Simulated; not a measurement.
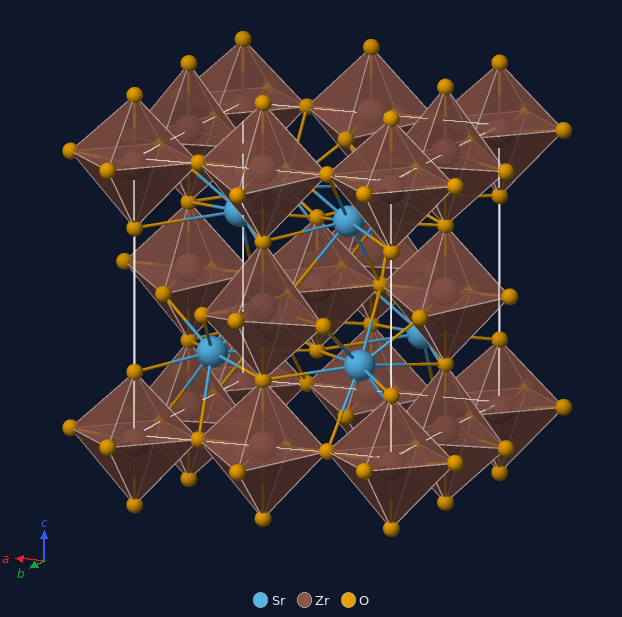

Structure drawing (polyhedral), viewed from a general direction. Atoms at the boundary of the conventional unit cell (the box) are drawn once for each face, edge or corner they touch. Some atoms of the next cells are drawn as well.

State composition, symmetry and coordination.

Formula: Sr$_{4}$Zr$_{3}$O$_{12}$. Symmetry: I4mm (No. 107), body-centred tetragonal lattice. Cell content: 8 Sr, 6 Zr, 24 O, that is 2 formula units. The coordination, counted out to bonding distance, is Sr 10, Zr 6 and O 3 to 6 (mean 4.8).

It goes back to a structure listed in the Materials Project. Later steps of the study changed the cell or its atoms. It was set up as input for a calculation with the program.

Time and hardware: the PBE path search behind this (19 atoms in its input) was stopped at its time limit after 31 min of wall time on 4 threads (processor not recorded). The program was a development build.
